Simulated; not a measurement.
A structure file:

```cif
data_structure
_symmetry_space_group_name_H-M 'P 1'
_symmetry_Int_Tables_number 1
_cell_length_a 7.8474
_cell_length_b 7.8474
_cell_length_c 7.8474
_cell_angle_alpha 90.000
_cell_angle_beta 90.000
_cell_angle_gamma 90.000
_cell_volume 483.25
loop_
_atom_site_label
_atom_site_type_symbol
_atom_site_fract_x
_atom_site_fract_y
_atom_site_fract_z
_atom_site_occupancy
Cs1 Cs 0.00000 0.00000 0.00000 1
I1 I 0.00000 0.50000 0.00000 1
Cs2 Cs 0.00000 0.50000 0.50000 1
I2 I 0.00000 0.00000 0.50000 1
Cs3 Cs 0.50000 0.00000 0.50000 1
I3 I 0.50000 0.50000 0.50000 1
Cs4 Cs 0.50000 0.50000 0.00000 1
I4 I 0.50000 0.00000 0.00000 1
```

What does this file describe?

Answer. It has the composition CsI. It belongs to space group Fm-3m (No. 225) and has a face-centred cubic lattice. This arrangement goes by the name rock salt (NaCl type). The cell has 8 atoms, namely 4 Cs, 4 I. Each Cs atom is coordinated by six I in an octahedral arrangement at 3.92 Å. Each I atom has six Cs in an octahedral arrangement at 3.92 Å around it. The bonds build a three-dimensional framework.

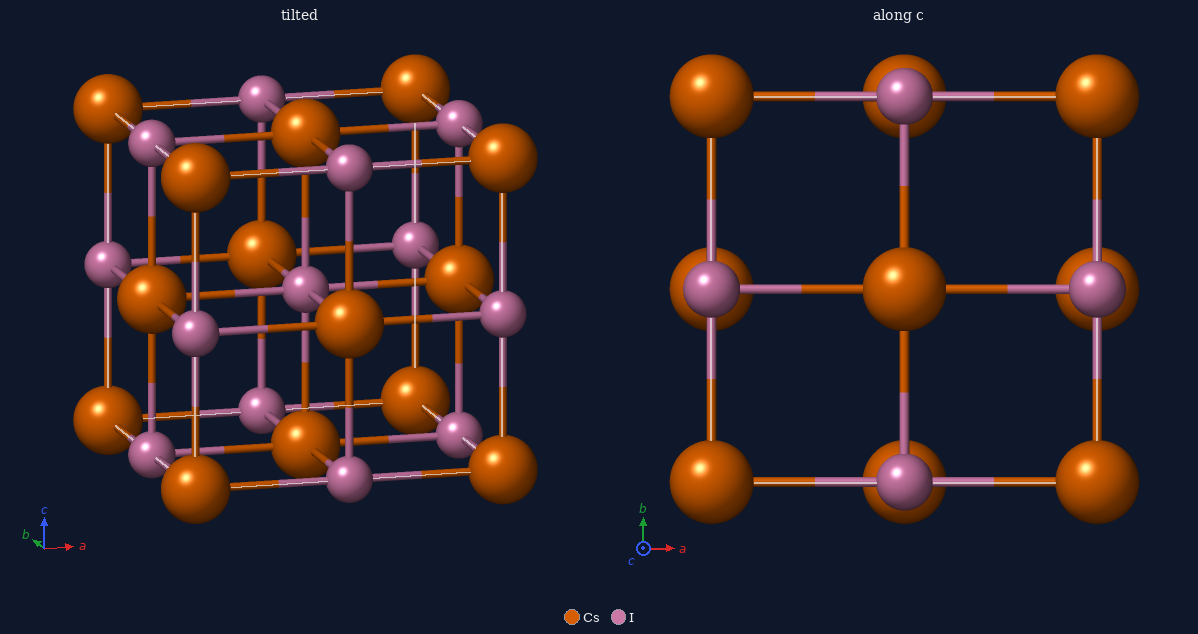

The image is a ball-and-stick drawing of a crystal, viewed slightly off an axis and along the c axis. The frame is the conventional unit cell; atoms at its boundary are shown with their periodic copies. Colours: caesium orange, iodine pink.

Provenance: a structure as deposited in the Crystallography Open Database, with elements exchanged, so it need not be a known form of the compound. Earlier steps of the study may have refined or changed the cell and positions. The program was used for an electronic-structure calculation on it.

Cost: the run behind this (6 atoms in its input, 2 SCF iterations) took 47 s of wall time on one thread of AMD EPYC 9R45 (Zen 5), with a peak memory of 0.91 GiB. Launch command: `dft run input.yaml --threads 1 --pin off --max-ram 2560MiB --backend cpu --events-out ev --progress --plain --runs-dir out`. The host was shared, so the time is rough. The program was a development build.
